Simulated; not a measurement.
Input structure:

```yaml
crystal:
  lattice:
    - [8.51555, 0.00000, 0.00000]
    - [0.00000, 9.02293, 0.00000]
    - [0.00000, 0.00000, 5.19863]
  atoms:
    - { symbol: Si, position: [0.93755, 0.33367, 0.99552] }
    - { symbol: Si, position: [0.43755, 0.16633, 0.49552] }
    - { symbol: Si, position: [0.56245, 0.33367, 0.99552] }
    - { symbol: Si, position: [0.06245, 0.16633, 0.49552] }
    - { symbol: O, position: [0.00000, 0.00000, 0.45460] }
    - { symbol: O, position: [0.51553, 0.23481, 0.75043] }
    - { symbol: O, position: [0.25000, 0.16516, 0.52650] }
    - { symbol: O, position: [0.48447, 0.26519, 0.25043] }
    - { symbol: O, position: [0.75000, 0.33484, 0.02650] }
    - { symbol: O, position: [0.01553, 0.26519, 0.25043] }
    - { symbol: O, position: [0.50000, 0.00000, 0.45460] }
    - { symbol: O, position: [0.98447, 0.23481, 0.75043] }
    - { symbol: Si, position: [0.93755, 0.83367, 0.49552] }
    - { symbol: Si, position: [0.43755, 0.66633, 0.99552] }
    - { symbol: Si, position: [0.56245, 0.83367, 0.49552] }
    - { symbol: Si, position: [0.06245, 0.66633, 0.99552] }
    - { symbol: O, position: [0.00000, 0.50000, 0.95460] }
    - { symbol: O, position: [0.51553, 0.73481, 0.25043] }
    - { symbol: O, position: [0.25000, 0.66516, 0.02650] }
    - { symbol: O, position: [0.48447, 0.76519, 0.75043] }
    - { symbol: O, position: [0.75000, 0.83484, 0.52650] }
    - { symbol: O, position: [0.01553, 0.76519, 0.75043] }
    - { symbol: O, position: [0.50000, 0.50000, 0.95460] }
    - { symbol: O, position: [0.98447, 0.73481, 0.25043] }
```

**Summarise the structure in words.**

Chemical formula SiO2. Its lattice is base-centred orthorhombic, its space group Ama2 (No. 40). It has 24 atoms to the cell (8 Si, 16 O). The polyhedra are SiO4 tetrahedra; they share corners. Each Si atom is coordinated by four O in a tetrahedral arrangement at 1.61 Å. About every O there are two Si at 1.61 Å. The bonds build a three-dimensional framework.

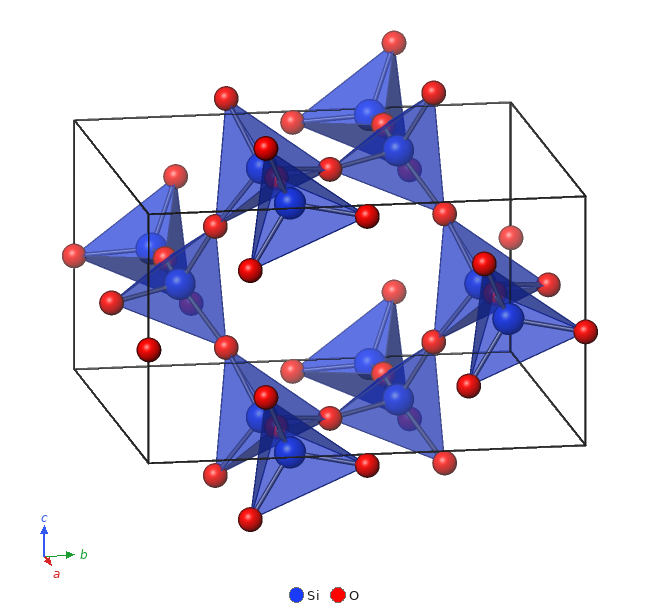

We look at a polyhedral model of the crystal slightly off an axis. The lines enclose the conventional unit cell; boundary atoms appear with their images. Some atoms of the next cells are drawn as well. Colours: silicon blue, oxygen red.

The structure comes from a structure listed in the Materials Project. Earlier steps of the study may have refined or changed the cell and positions. An electronic-structure calculation with the program was run on it.

Time and hardware: the run behind this (12 atoms in its input, 3 SCF iterations) took 2 min on 2 threads of Intel Xeon at 2.5 GHz (Skylake/Cascade Lake), with a peak memory of 0.55 GiB. The command was `dft run input.yaml --threads 2 --pin off --max-ram 5120MiB --backend cpu --events-out ev --progress --plain --runs-dir out`. The host was shared, and the program was a development build.
